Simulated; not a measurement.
System: TlBi2.

Space group P6/mmm. Spin-orbit coupling, left out here, splits and shifts the levels of such heavy elements, by tenths of an eV up to several eV. The cell comes from a database of computed structures, not from a measurement.

```cif
data_structure
_symmetry_space_group_name_H-M 'P 1'
_symmetry_Int_Tables_number 1
_cell_length_a 5.7087
_cell_length_b 5.7087
_cell_length_c 3.3938
_cell_angle_alpha 90.000
_cell_angle_beta 90.000
_cell_angle_gamma 120.000
_cell_volume 95.78
loop_
_atom_site_label
_atom_site_type_symbol
_atom_site_fract_x
_atom_site_fract_y
_atom_site_fract_z
_atom_site_occupancy
Tl1 Tl 0.00000 0.00000 0.00000 1
Bi1 Bi 0.66667 0.33333 0.50000 1
Bi2 Bi 0.33333 0.66667 0.50000 1
```

These are results of DFT PBE, scalar-relativistic, plane waves, PAW, not measurements.

Q: What makes up the frontier states of this crystal?

A: The calculation finds no gap at the Fermi level.
The states at the Fermi level: Bi 6p (65 %) and Tl 6p (25 %) by Löwdin projection on a minimal orbital set; in space Bi about 70 % and Tl about 30 %.

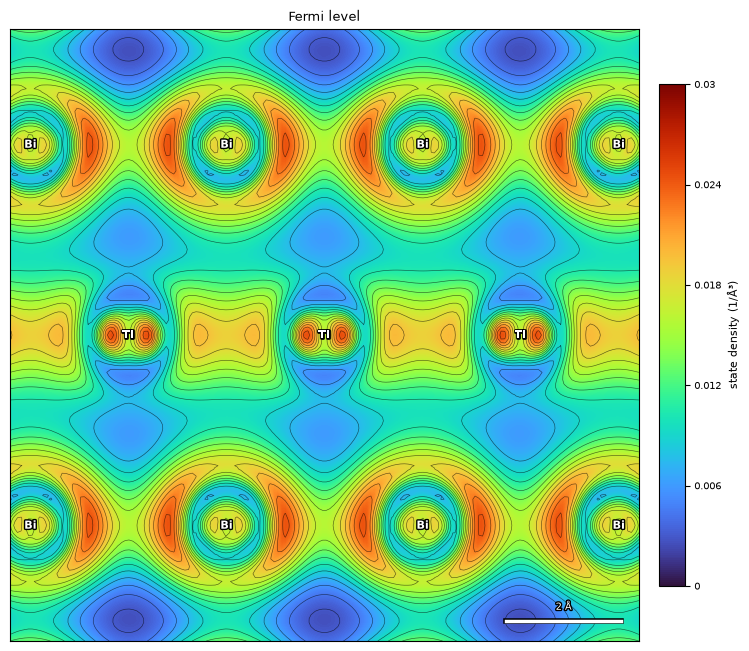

Computed densities of these states (window −0.25 to +0.25 eV about the Fermi level) on the (110) plane of the conventional cell.

In a PAW calculation such maps are meaningful between the atoms, not at the nuclei.

Cost: of two timed runs behind this (inputs of 3 atoms), the shorter took 18 s of wall time and the longer 36 s, on one thread of Arm Neoverse N1. Launch command: `dft run input.yaml --threads 1 --pin off --max-ram 2560MiB --backend cpu --events-out ev --progress --plain --runs-dir out`. The hosts were shared, so the times are rough. The program was a development build.
